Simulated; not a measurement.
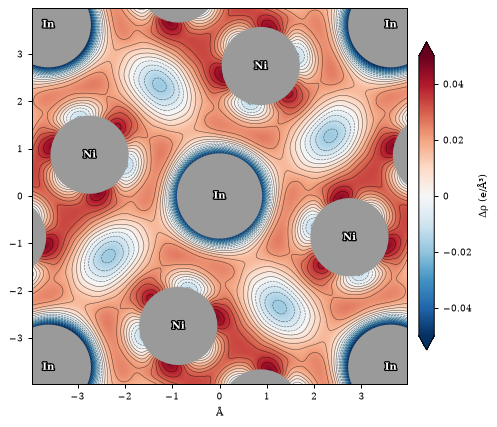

The picture shows: Lu2InNi2. Deformation density (self-consistent density less superposed neutral spherical atoms): a map on the (001) plane of the conventional cell, with grey discs over the atomic cores. Cores are masked to 1.0 Å (Lu), 0.9 Å (In) and 0.8 Å (Ni).

Space group P4/mbm; the calculation finds a residual pressure of about 6 GPa at this fixed cell; computed without spin polarisation. The cell comes from a database of computed structures, not from a measurement.

Level of theory: DFT PBE, scalar-relativistic, plane waves, PAW.

Core electrons are frozen (PAW), so the fields are smoothed inside the atomic spheres.

```yaml
crystal:
  lattice:
    - [7.23597, 0.00000, 0.00000]
    - [0.00000, 7.23597, 0.00000]
    - [0.00000, 0.00000, 3.44271]
  atoms:
    - { symbol: Lu, position: [0.17271, 0.67271, 0.50000] }
    - { symbol: Lu, position: [0.82729, 0.32729, 0.50000] }
    - { symbol: Lu, position: [0.32729, 0.17271, 0.50000] }
    - { symbol: Lu, position: [0.67271, 0.82729, 0.50000] }
    - { symbol: In, position: [0.50000, 0.50000, 0.00000] }
    - { symbol: In, position: [0.00000, 0.00000, 0.00000] }
    - { symbol: Ni, position: [0.62053, 0.12053, 0.00000] }
    - { symbol: Ni, position: [0.37947, 0.87947, 0.00000] }
    - { symbol: Ni, position: [0.87947, 0.62053, 0.00000] }
    - { symbol: Ni, position: [0.12053, 0.37947, 0.00000] }
```

Question: Describe the bonding charge.

Answer: Ni–Ni (2.47 Å): Δρ is +0.03 e/Å³ at the midpoint.
- Lu–Ni (2.73 Å): Δρ is +0.016 e/Å³ at the midpoint (this contact isn't in the plane drawn).
- In–Ni (2.88 Å): Δρ is +0.02 e/Å³ at the midpoint.
- In–Lu (3.18 Å): Δρ is about zero at the midpoint (this contact isn't in the plane drawn).
- Over the whole cell, outside the masked cores, the largest gain lies at the edge of the masked core of Ni, and the largest loss lies at the edge of the masked core of Lu.
- The rearranged charge, half the integral of |Δρ|, is about 0.17 e an atom.
- Bader charges: Lu +1.37, In −0.55 and Ni −1.09 e. Among metals such charges hang on how the charge between the atoms is shared out.

Question: Does the calculation give a gap?

Answer: It is a metal at this level of theory.

Cost: the run behind this (10 atoms in its input) took 3.1 min (wall time) on 2 threads of Arm Neoverse N1, with a peak memory of 1.2 GiB. Command: `dft run input.yaml --threads 2 --pin off --max-ram 4096MiB --backend cpu --events-out ev --progress --plain --runs-dir out`. The host was shared with other jobs. The program was a development build.
